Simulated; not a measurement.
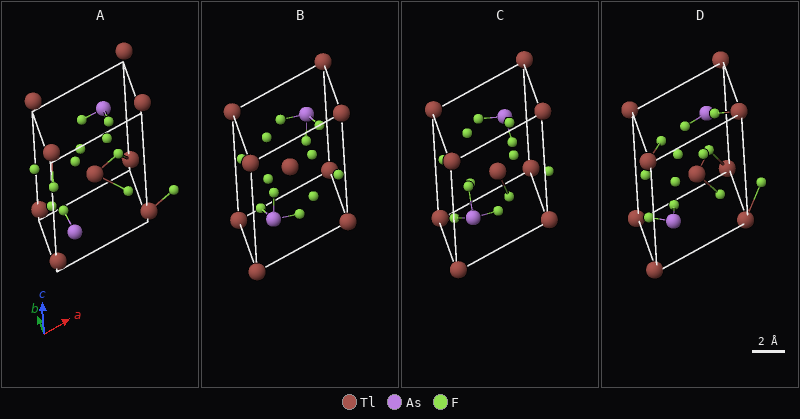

First-principles dynamics of a 16-atom cell of TlAsF₆ (set up in R-3), 270 fs long. The cell was cut from the crystal with space group R-3. 4 frames in shuffled order; frame B is the first. The picture is a ball-and-stick view of the simulation cell, seen from a free direction. Atoms are followed out of the cell.

Level of theory: DFT PBE-D3(BJ), scalar-relativistic, plane waves, PAW. Set-up: plane-wave cutoff 420 eV; k-point mesh 2 × 2 × 2; Fermi-Dirac smearing 0.36 eV; low-accuracy preset; volume 1.15 times that of the reference crystal; Langevin thermostat (NVT); set temperature 4200 K; time step 1.5 fs; friction 0.02 per fs.

Put the frames in order of time.

B, C, D, A, at 0 fs, 68 fs, 158 fs, 270 fs; the root-mean-square distance from the start grows as 0.00, 0.56, 1.11, 1.66 Å. In the second half of the run the atoms are, in the root-mean-square, this far from where they began (common drift taken out): F 1.48 Å, Tl 1.09 Å, As 0.71 Å. The heavy atoms stay within a fraction of a molecule's size of their starting places; so short a run doesn't tell a liquid from a solid. Bond changes: 4 As–F bonds break between 135 fs and 244 fs.

Limits of the set-up: the program's low-accuracy preset was used.

The run took 18 min on 2 threads of Arm Neoverse V1, with other jobs on the host, peak memory 0.81 GiB.
